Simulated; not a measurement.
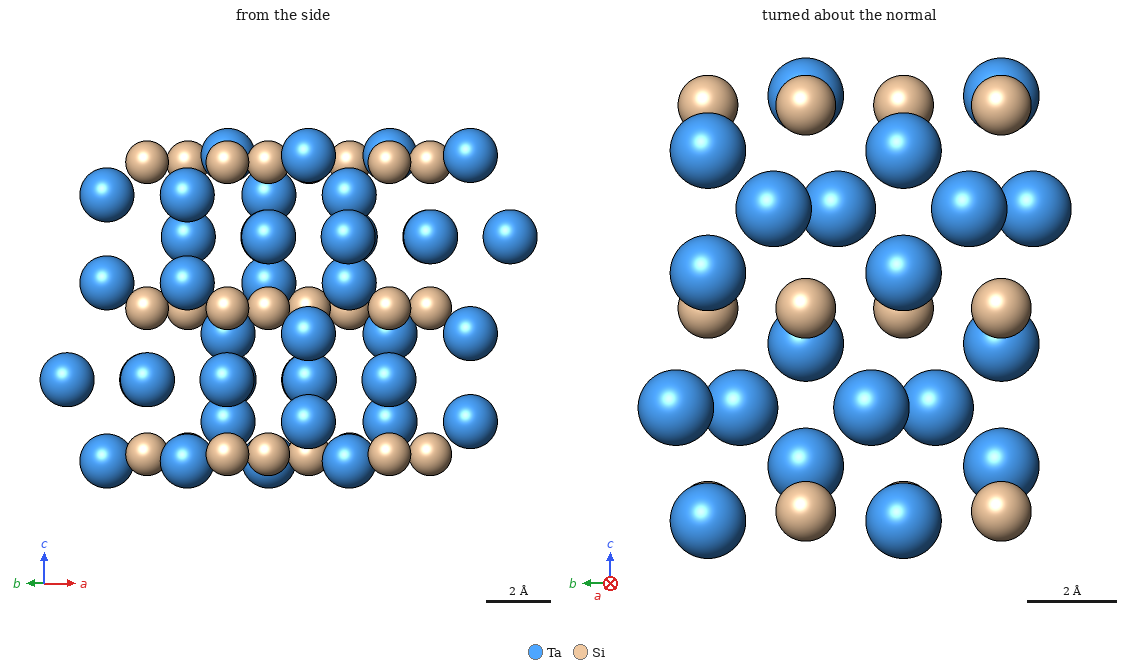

A spheres-only picture of a periodic slab, seen from the side and turned about the normal. The surface normal points up in side views; the vacuum is left out. 2×2 cells are drawn in the plane, with atoms at the edges repeated.

The cell holds 10 Ta, 6 Si. The slab was cut from bulk Ta2Si (I4/mcm).

> Give the termination of both faces.

The top face ends in Si and Ta, the bottom face in Si and Ta. The two faces are alike.

> Give the thickness from the bottom atom to the top atom.

About 10 Å from the lowest to the highest atom.

> State the number of planes and their content from above.

Nine planes: TaSi2 / Ta / Ta / Ta / Si / Ta / Ta / Ta / TaSi2.

> On which plane does the slab lie?

(1 1 0).

The model was built from a structure listed in the Materials Project, from which, or from its relaxed cell, a slab was cut. The atoms were relaxed in a fixed cell with the program, DFT PBE, scalar-relativistic, plane waves, PAW.

Timing: the PBE relaxation behind this (16 atoms in its input) took 14 min on 2 threads of Intel Xeon at 2.5 GHz (Skylake/Cascade Lake), with a peak memory of 1.5 GiB. The host was shared, so the time is rough. The program was a development build.
